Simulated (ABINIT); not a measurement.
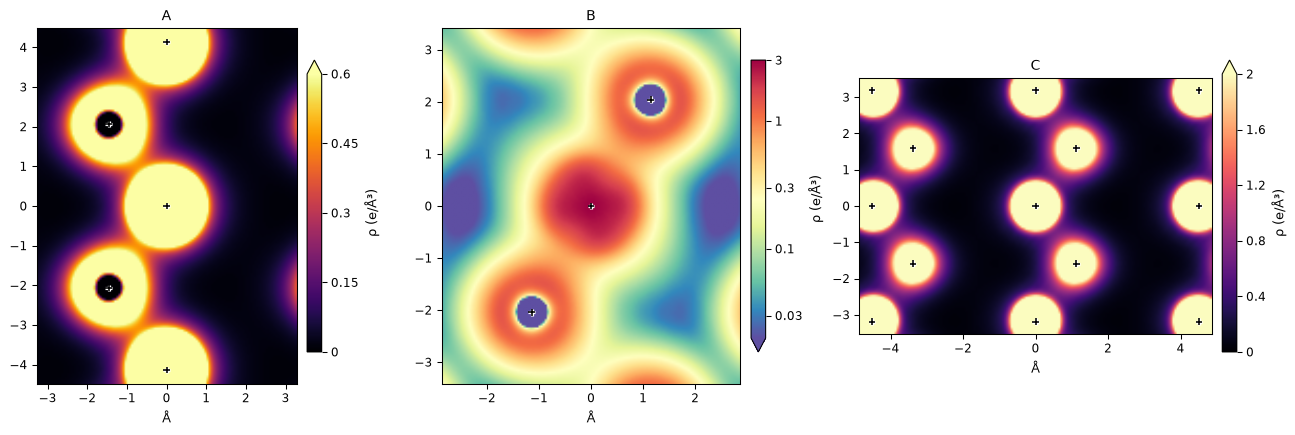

The valence pseudo-density of 3 systems, each on a plane through atoms (crosses mark nuclei in the plane).

Theory: ABINIT 10.8.3, Kohn-Sham DFT of a periodic cell, PBE, JTH PAW PBE v2.0.

System 1: PtS₂, the (110) plane of the conventional cell. Space group P-3m1; not relaxed (largest force 1.4 eV/Å); computed pressure about 12 GPa in this cell.

```
Pt S
1.0
     3.54320    0.00000    0.00000
    -1.77160    3.06850    0.00000
     0.00000    0.00000    5.03880
Pt S
1 2
Direct
  0.00000 0.00000 0.00000
  0.66667 0.33333 0.77300
  0.33333 0.66667 0.22700
```

System 2: HgS, the (110) plane of the conventional cell. Space group F-43m; computed pressure about 4 GPa in this cell.

```cif
data_structure
_symmetry_space_group_name_H-M 'P 1'
_symmetry_Int_Tables_number 1
_cell_length_a 5.8517
_cell_length_b 5.8517
_cell_length_c 5.8517
_cell_angle_alpha 90.000
_cell_angle_beta 90.000
_cell_angle_gamma 90.000
_cell_volume 200.38
loop_
_atom_site_label
_atom_site_type_symbol
_atom_site_fract_x
_atom_site_fract_y
_atom_site_fract_z
_atom_site_occupancy
Hg1 Hg 0.50000 0.50000 0.00000 1
Hg2 Hg 0.00000 0.50000 0.50000 1
Hg3 Hg 0.00000 0.00000 0.00000 1
Hg4 Hg 0.50000 0.00000 0.50000 1
S1 S 0.75000 0.75000 0.25000 1
S2 S 0.25000 0.75000 0.75000 1
S3 S 0.25000 0.25000 0.25000 1
S4 S 0.75000 0.25000 0.75000 1
```

System 3: GaN, the (110) plane of the conventional cell. Space group F-43m; a cell that goes back to a database of computed crystals (as listed there, or changed since), not necessarily the ambient phase; computed pressure about 5 GPa in this cell.

Match each panel to its system.

Answer. Panel A is system 2, HgS: the plane holds Hg and S. Hg–S (2.53 Å): the density is about 0.46 e/Å³ at the midpoint. Panel B is system 1, PtS₂: the plane holds Pt and S. Pt–S (2.34 Å): ρ at the midpoint is about 0.69 e/Å³. Panel C is system 3, GaN: the plane holds Ga and N. Ga–N (1.95 Å): the density is about 0.73 e/Å³ at the midpoint.

Wall-clock times: PBE single point (2 atoms), 14 s; PBE band structure (2 runs, 2 to 3 atoms), 83 s to 2.2 min each. They ran on one thread of various Arm Neoverse and Intel Xeon processors. Launch command: `abinit run.abi > log 2>&1`. This isn't a like-for-like benchmark. The hosts were shared with other jobs, which can slow a run.
